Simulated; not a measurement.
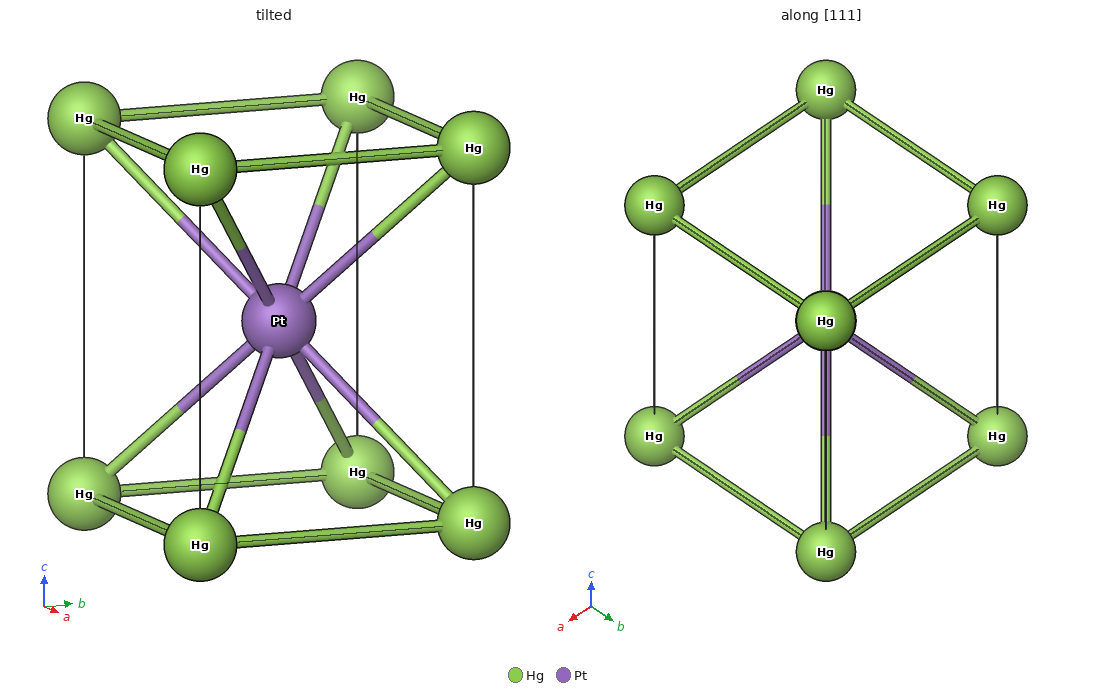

This ball-and-stick model is shown slightly off an axis and along [111]. The conventional unit cell is drawn as a box.

- The material is HgPt.
- Symmetry: P4/mmm (No. 123), primitive tetragonal lattice.
- In terms of structure types, this is CuAu (L1₀) type.
- The cell comprises 1 formula unit: 1 Hg, 1 Pt.
- Each Hg atom is coordinated by eight Pt and four Hg in a cuboctahedral arrangement. Each Pt is bonded to eight Hg and four Pt in a cuboctahedral arrangement.
- The bonds build a three-dimensional framework.

The cell started as a structure as deposited in the Crystallography Open Database. Earlier steps of the study may have refined or changed the cell and positions. It was run through an electronic-structure code as a DFT input.

Run time: a run of the PBEsol single point behind this (2 atoms in its input) took 1.4 s on one thread of Arm Neoverse V2, with a peak memory of 0.3 GiB. The host was shared, so the time is rough. The program was a development build.
